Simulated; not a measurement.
## Geometry relaxation of TiC (part 1 of 3)

System: TiC (slab, 32 atoms in the cell).
Method: DFT PBE+D3(BJ), scalar-relativistic, plane waves, PAW, no spin polarisation.

The structure derives from an entry of the Crystallography Open Database. The input holds or restrains some coordinates. It belongs to a series of runs on one base structure; here: clean slab, lower planes held.

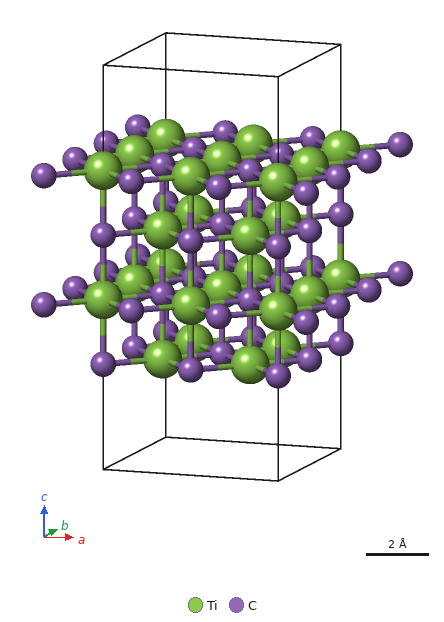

**Figure 1.** The starting structure (ball-and-stick view of the cell of the calculation, with the vacuum cut short, seen slightly off an axis; bonded neighbours outside the cell are drawn too). An atom can appear more than once, as a periodic image. Near neighbours in the periodic cell (some may lie outside the picture): Ti has 5 C at 2.15 Å; C has 5 Ti at 2.15 Å; Ti has 6 C at 2.15 Å; C has 6 Ti at 2.15 Å.

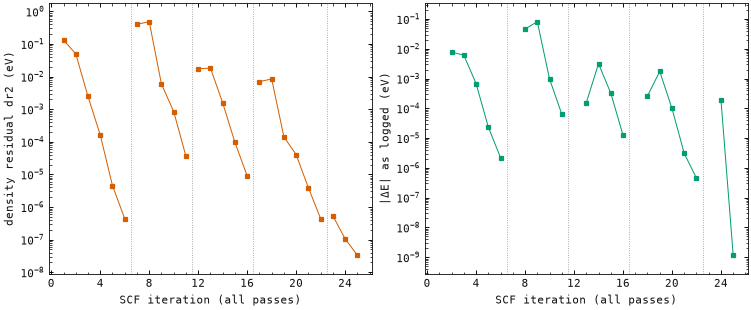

**Figure 2.** Convergence of the self-consistent field: density residual dr2 and size of the energy change against the SCF iteration. The dotted lines part the SCF passes of the relaxation: geometry steps, rejected trials and re-solves on a re-selected basis. The 5 passes take 3 to 6 iterations each, 25 in all.

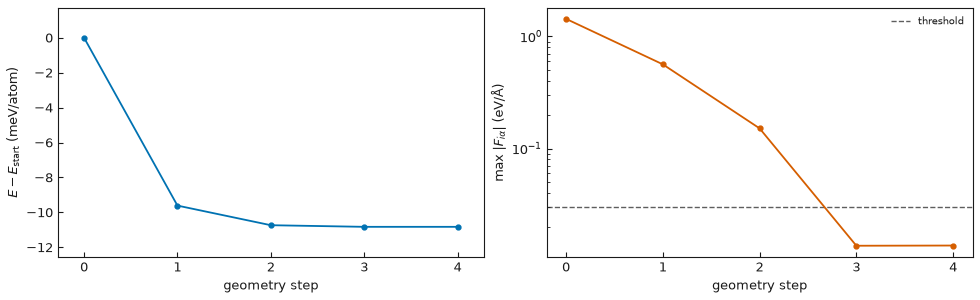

**Figure 3.** Progress of the restrained relaxation, step by step (the first geometry is step 0 here and step 1 in the log).

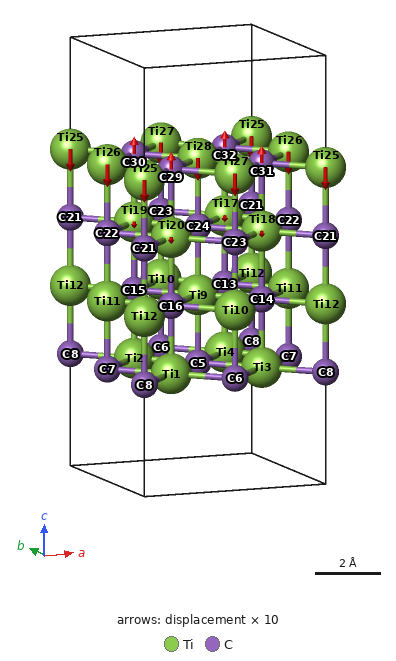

**Figure 4.** The starting structure with the displacements as red arrows, magnified 10 times (ball-and-stick view of the cell of the calculation, with the vacuum cut short, seen slightly off an axis). The largest moves, 0.072 Å, are those of Ti25, Ti26, Ti27 and Ti28. By element the largest moves are Ti 0.072 Å, C 0.054 Å. The cell doesn't change. Distances before and after: Ti17–C32 2.146 → 2.221 Å, C21–Ti25 2.146 → 2.078 Å, C13–Ti17 2.146 → 2.124 Å, Ti10–C23 2.146 → 2.141 Å. Among the angles that change: C29–Ti27–C32 180.0° → 173.3°, Ti25–C30–Ti28 180.0° → 173.3°, C23–Ti27–C29 90.0° → 93.4°. The energy falls by 10.8 meV per atom in 4 geometry steps. The largest force component left free by the constraints goes from 1.4 to 0.014 eV/Å. (Atoms are counted from 1 in the order of the input.)

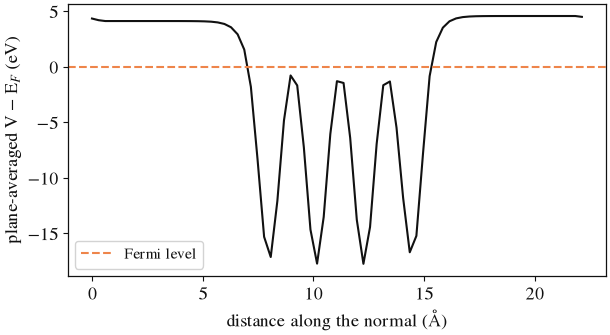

**Figure 5.** Plane average of the electrostatic potential energy of an electron across the cell, from the Fermi level. The vacuum level lies 4.56 eV above the Fermi level on the upper side and 4.11 eV on the lower.

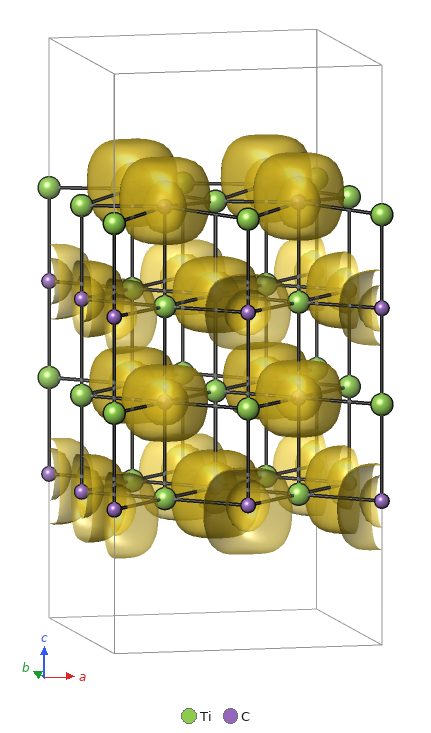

**Figure 6.** Isosurface of the ELF at 0.7 (yellow), seen slightly off an axis. Core shells and regions of very low density are left out. Sticks mark near contacts. Profiles from the grid: Ti–C (2.08 Å): the ELF is about 0.30 at the midpoint (a polar contact without a shared pair, in a metal). Ti–C (2.12 Å): the ELF is about 0.30 at the midpoint (no shared pair; the contact is polar). The fields are those of the smooth PAW valence density.

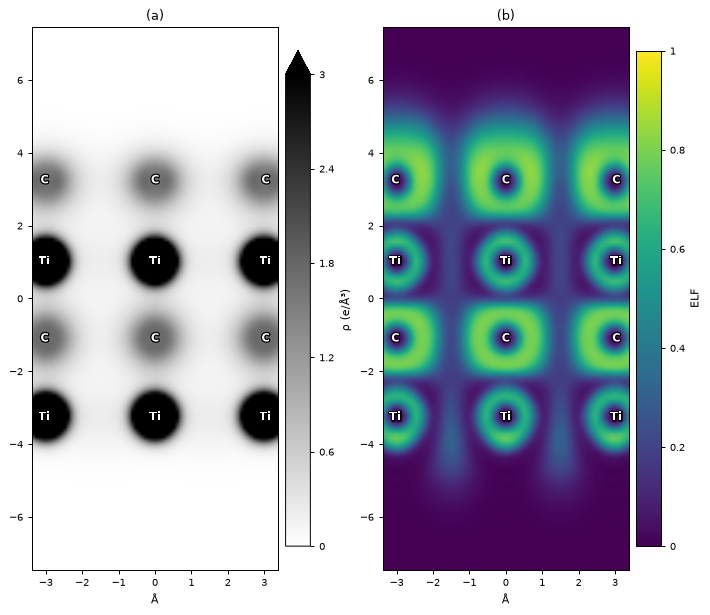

**Figure 7.** (a) valence pseudo-density; (b) electron localisation function on the (100) plane of the calculation cell, a cut from vacuum to vacuum. Ti–C (2.15 Å): the density is about 0.53 e/Å³ at the midpoint; the ELF is about 0.30 at the midpoint (a polar contact without a shared pair, in a metal). Ti–C (2.22 Å): the density is about 0.46 e/Å³ at the midpoint; the ELF is about 0.25 at the midpoint; a polar contact without a shared pair, in a metal. The density dies away to nearly zero in the vacuum. The strong features right at Ti lie inside the PAW spheres (semicore, d or f shells) and say nothing about bonding.

The input and output of the run follow.

Input file
```yaml
crystal:
  lattice:
    - [6.0686302234, 0.0, 0.0]
    - [0.0, 6.0686302234, 0.0]
    - [0.0, 0.0, 22.4367543752]
  atoms:
    - { symbol: Ti, position: [0.25, 0.25, 0.3565578098] }
    - { symbol: Ti, position: [0.25, 0.75, 0.3565578098] }
    - { symbol: Ti, position: [0.75, 0.25, 0.3565578098] }
    - { symbol: Ti, position: [0.75, 0.75, 0.3565578098] }
    - { symbol: C, position: [0.5, 0.5, 0.3565578098] }
    - { symbol: C, position: [0.5, 0.0, 0.3565578098] }
    - { symbol: C, position: [0.0, 0.5, 0.3565578098] }
    - { symbol: C, position: [0.0, 0.0, 0.3565578098] }
    - { symbol: Ti, position: [0.5, 0.5, 0.4521859366] }
    - { symbol: Ti, position: [0.5, 0.0, 0.4521859366] }
    - { symbol: Ti, position: [0.0, 0.5, 0.4521859366] }
    - { symbol: Ti, position: [0.0, 0.0, 0.4521859366] }
    - { symbol: C, position: [0.75, 0.75, 0.4521859366] }
    - { symbol: C, position: [0.75, 0.25, 0.4521859366] }
    - { symbol: C, position: [0.25, 0.75, 0.4521859366] }
    - { symbol: C, position: [0.25, 0.25, 0.4521859366] }
    - { symbol: Ti, position: [0.75, 0.75, 0.5478140634] }
    - { symbol: Ti, position: [0.75, 0.25, 0.5478140634] }
    - { symbol: Ti, position: [0.25, 0.75, 0.5478140634] }
    - { symbol: Ti, position: [0.25, 0.25, 0.5478140634] }
    - { symbol: C, position: [0.0, 0.0, 0.5478140634] }
    - { symbol: C, position: [0.0, 0.5, 0.5478140634] }
    - { symbol: C, position: [0.5, 0.0, 0.5478140634] }
    - { symbol: C, position: [0.5, 0.5, 0.5478140634] }
    - { symbol: Ti, position: [0.0, 0.0, 0.6434421902] }
    - { symbol: Ti, position: [0.0, 0.5, 0.6434421902] }
    - { symbol: Ti, position: [0.5, 0.0, 0.6434421902] }
    - { symbol: Ti, position: [0.5, 0.5, 0.6434421902] }
    - { symbol: C, position: [0.25, 0.25, 0.6434421902] }
    - { symbol: C, position: [0.25, 0.75, 0.6434421902] }
    - { symbol: C, position: [0.75, 0.25, 0.6434421902] }
    - { symbol: C, position: [0.75, 0.75, 0.6434421902] }
basis:
  ecutwfc: 420
kpoints:
  mp_grid: { grid: [3, 3, 1] }
hamiltonian:
  xc: pbe
  dispersion: d3bj
scf:
  occupations: { method: gaussian, width: 0.1 }
output:
  forces: true
  eigenvalues: true
  write_density: true
  write_potential: true
  elf: true
  volumetric_format: npy
relax:
  adjacent_minimum: "off"
  f_tol: 0.03
  max_steps: 70
  constraints: [{ sites: [0, 1, 2, 3, 4, 5, 6, 7, 8, 9, 10, 11, 12, 13, 14, 15] }]
efield:
  axis: 3
  dipole_correction: true
  ramp_width: 0.04
```

Command:
```bash
dft run input.yaml --threads 4 --pin off --max-ram 10240MiB --backend cpu --events-out ev --progress --plain --runs-dir out
```

Log
```
Engine: dft, x86_64-unknown-linux-gnu
Pseudopotentials: kind: paw
Pseudopotential: Ti, paw, valence charge 12, recommended cutoff 420 eV (normal), Ti.paw
Pseudopotential: C, paw, valence charge 4, recommended cutoff 420 eV (normal), C.paw
Functional definition: PBE
  parameter kappa = 0.804
  parameter beta = 0.06672455060314922
  exchange = pbe_x(kappa = kappa, mu = beta*pi^2/3)
  correlation = pbe_c(beta = beta)
Crystal: 32 atoms, lattice volume = 826.307 Å³
Basis set: ecut = 420 eV, 16151 PW (Γ), exchange–correlation on 90×90×300 points (8 copies of the dense FFT grid, shifted against one another)
Bands: 160, of which v1, the nominal top of the filled ones, is band 128 counted from 1 (127 counted from 0)
Symmetry: 32 space group operations
k-points: 3 of 9
Non-local potential: Ti, projectors of the file, l = 0: 3, l = 1: 2, l = 2: 3, l = 3: 1
Non-local potential: C, projectors of the file, l = 0: 2, l = 1: 2, l = 2: 1
PAW form: soft (Blöchl's): semilocal exchange-correlation on the pseudo side does not see the compensation charge
PAW one-centre angular grid: Ti, 590 points (default); XC on 64 Gauss nodes
PAW one-centre angular grid: C, 110 points (default); XC on 64 Gauss nodes
Initial density: superposition of atomic densities (neutral atoms: chi_scale 0, normalization atom), corrected by the library's trained network
Initial wavefunctions: pseudopotential atomic-orbital guess
Functional: x = pbe(κ = 0.804, μ = 0.2195149727645171), c = pbe(β = 0.06672455060314922)
SCF iter   1: F=—  HF=-44039.026147 eV  |F-HF|=—  |Δ(HF+E_count)|=         —  Δρ=3.06e-3  dr2=1.32e-1  ethr=1.77e-3  p=0.000 e·Å  D=1.06e-13 V/Å  ΔV_dip=-0.00 eV  dr2_dipole=1.29e-8  V_vac-E_F(+/−)=4.15/4.15 eV  ⟨swp⟩=7.0  Hψ=2223  notcnv=0
efield: sawtooth ramp at fractional position 0.9800 (placed from the atoms, in the widest stretch of the axis that holds none; the zero of the levels goes with the place), width 0.0400; the density the first Hamiltonian is built on has a dipole p = 0.000 e·Å; the dipole correction subtracts the counter field D = 1.06e-13 V/Å, which shifts the + side's vacuum level by -0.00 eV against the − side's; the planar-averaged density in the ramp window peaks in size at 5.8e-5 e/Å³
preconditioner: auto → LDOS  [metal: Δε(μ)=0.025 eV  Ē_g=6.397 eV  σ=0.100 eV  W_gap=0.14  n_scr=156 (ndim 8)  ℏωp=14.6 eV  f_vac=0.552  D(μ)=11.22/eV (n_scr^D=58)  β→1.0]
SCF iter   2: F=—  HF=-44039.033905 eV  |F-HF|=—  |Δ(HF+E_count)|=   7.76e-3  Δρ=1.98e-3  dr2=4.98e-2  ethr=5.14e-5  p=0.000 e·Å  D=3.97e-5 V/Å  ΔV_dip=-0.00 eV  dr2_dipole=1.63e-9  V_vac-E_F(+/−)=4.04/4.04 eV  ⟨swp⟩=2.3  Hψ=759  notcnv=0  defer=41
SCF iter   3: F=—  HF=-44039.027823 eV  |F-HF|=—  |Δ(HF+E_count)|=   6.08e-3  Δρ=4.01e-4  dr2=2.46e-3  ethr=1.94e-5  p=0.000 e·Å  D=6.19e-6 V/Å  ΔV_dip=-0.00 eV  dr2_dipole=1.00e-9  V_vac-E_F(+/−)=4.06/4.06 eV  ⟨swp⟩=2.0  Hψ=603  notcnv=0  defer=41
SCF iter   4: F=—  HF=-44039.027142 eV  |F-HF|=—  |Δ(HF+E_count)|=   6.81e-4  Δρ=1.15e-4  dr2=1.62e-4  ethr=9.60e-7  p=-0.000 e·Å  D=-2.51e-6 V/Å  ΔV_dip=0.00 eV  dr2_dipole=1.78e-9  V_vac-E_F(+/−)=4.07/4.07 eV  ⟨swp⟩=2.7  Hψ=746  notcnv=0  defer=29
iter 5 did not close the SCF: its close was put off for the readings that it lacked (scf_convergence_deferred on its scf_iter line)
SCF iter   5: F=-44039.027119 eV  HF=-44039.027119 eV  |F-HF|=6.59e-7  |Δ(HF+E_count)|=   2.34e-5  Δρ=2.69e-5  dr2=4.52e-6  ethr=6.33e-8  p=-0.000 e·Å  D=-4.66e-7 V/Å  ΔV_dip=0.00 eV  dr2_dipole=1.94e-10  V_vac-E_F(+/−)=4.07/4.07 eV  ⟨swp⟩=2.7  Hψ=795  notcnv=0  defer=29
SCF iter   6: F=-44039.027121 eV  HF=-44039.027121 eV  |F-HF|=6.44e-7  |Δ(HF+E_count)|=   2.20e-6  Δρ=7.92e-6  dr2=4.37e-7  ethr=1.76e-9  p=-0.000 e·Å  D=-1.39e-7 V/Å  ΔV_dip=0.00 eV  dr2_dipole=6.93e-11  V_vac-E_F(+/−)=4.07/4.07 eV  ⟨swp⟩=20.0  Hψ=4723  notcnv=0
SCF 1 converged in 6 iterations: F = -44039.027121 eV  dr2 = 4.37e-7
  greatest PAW one-centre occupation: 0.999 electrons in one spin orbital (limit 2), on the Ti atom at site 19 (counted from 0), in its partial waves of l = 0
relax step   1: F+E_penalty+E_count = -44039.02712146 eV  Δ(F+E_penalty+E_count) = +0.000e0 eV  max|allowed force component| = 1.435e0 eV/Å  Δτ_max = 0.0000 Å  (6 SCF iters, dr2 threshold 2.25e-5 eV, accepted)
Initial density: handed on by an earlier stage of this run
Initial wavefunctions: those handed on with the density
iter 1 solved again at ethr=1.55e-4 eV; its pass at ethr=3.10e-3 eV (dr2=3.97e-1 eV) is discarded
```

Run time: a run of the PBE+D3(BJ) relaxation behind this (32 atoms in its input) took 76 s of wall time on 4 threads of Arm Neoverse V1, with a peak memory of 1.9 GiB. The host was shared with other jobs. The program was a development build.
